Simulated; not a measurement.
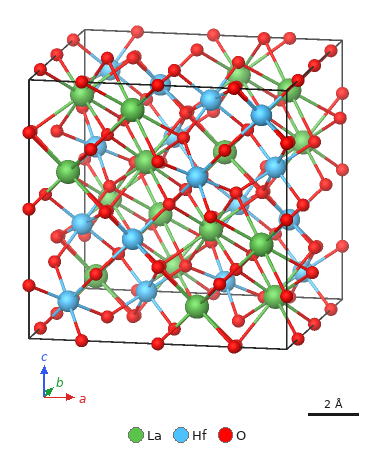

Starting structure of a crystal of La$_{2}$Hf$_{2}$O$_{7}$ (set up in Fd-3m) (coarse preliminary run). A ball-and-stick model of the conventional cell (4 times the calculation's cell), seen slightly off an axis. Lengths and directions refer to the drawn axes.

The calculation used DFT PBE, scalar-relativistic, plane waves, PAW.

Input file:
```yaml
crystal:
  lattice:
    - [0.0, 5.36941051, 5.36941051]
    - [5.36941051, 0.0, 5.36941051]
    - [5.36941051, 5.36941051, 0.0]
  atoms:
    - { symbol: La, position: [0.625, 0.125, 0.625] }
    - { symbol: La, position: [0.625, 0.625, 0.125] }
    - { symbol: La, position: [0.125, 0.625, 0.625] }
    - { symbol: La, position: [0.625, 0.625, 0.625] }
    - { symbol: Hf, position: [0.125, 0.625, 0.125] }
    - { symbol: Hf, position: [0.125, 0.125, 0.625] }
    - { symbol: Hf, position: [0.625, 0.125, 0.125] }
    - { symbol: Hf, position: [0.125, 0.125, 0.125] }
    - { symbol: O, position: [0.5, 0.5, 0.5] }
    - { symbol: O, position: [0.75, 0.75, 0.75] }
    - { symbol: O, position: [0.79554135, 0.79554135, 0.20445862] }
    - { symbol: O, position: [0.04554137, 0.04554137, 0.45445862] }
    - { symbol: O, position: [0.20445862, 0.79554135, 0.20445862] }
    - { symbol: O, position: [0.20445862, 0.79554135, 0.79554135] }
    - { symbol: O, position: [0.79554135, 0.20445862, 0.20445862] }
    - { symbol: O, position: [0.79554135, 0.20445862, 0.79554135] }
    - { symbol: O, position: [0.20445862, 0.20445862, 0.79554135] }
    - { symbol: O, position: [0.45445862, 0.04554137, 0.04554137] }
    - { symbol: O, position: [0.04554137, 0.45445862, 0.45445862] }
    - { symbol: O, position: [0.45445862, 0.45445862, 0.04554137] }
    - { symbol: O, position: [0.45445862, 0.04554137, 0.45445862] }
    - { symbol: O, position: [0.04554137, 0.45445862, 0.04554137] }
basis:
  ecutwfc: 420
kpoints:
  mp_grid: { grid: [4, 4, 4] }
hamiltonian:
  xc: pbe
scf:
  occupations: { method: gaussian, width: 0.1 }
  lower_state_search: "off"
output:
  forces: true
  stress: true
  eigenvalues: true
relax:
  adjacent_minimum: "off"
  f_tol: 0.04
  max_steps: 70
  cell: { stress_tol: 0.4 }
```

Command:
```bash
dft run input.yaml --threads 1 --pin off --max-ram 2560MiB --backend cpu --events-out ev --progress --plain --runs-dir out
```

Q: Where does the relaxation end?

A: The energy falls by 6.4 meV per atom in 2 accepted moves (3 points after the start). The largest force component goes from 0.28 to 0.025 eV/Å. The pressure goes from 5.03 to 0.07 GPa. The SCF was repeated once at an unchanged geometry on a basis and grid sized afresh for the cell, which shifted the energy by 1.4 meV per atom at most. The largest moves relative to the cell, 0.013 Å, are those of 12 atoms (O11, O12, O13, O14 and others). O22 goes along −b. La and Hf stay in place. The volume changes by +2.5 %, with a = b = c 10.739 → 10.829 Å (+0.8 %). Among the contacts that change: Hf5–O11 2.081 → 2.104 Å, La1–O10 2.325 → 2.344 Å, La1–O12 2.638 → 2.651 Å. The space group stays Fd-3m (No. 227).

The end point in the same view:

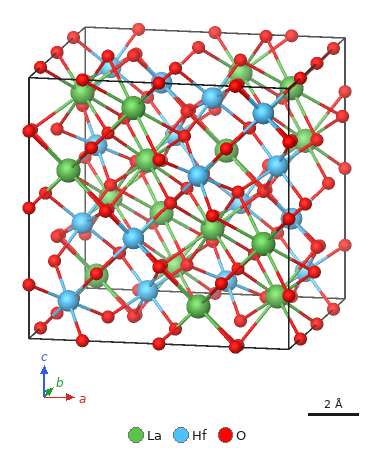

The PBE cell relaxation behind this (22 atoms in its input) took 2.4 min on one thread of Arm Neoverse V2, with a peak memory of 0.77 GiB. The host was shared, and the program was a development build.
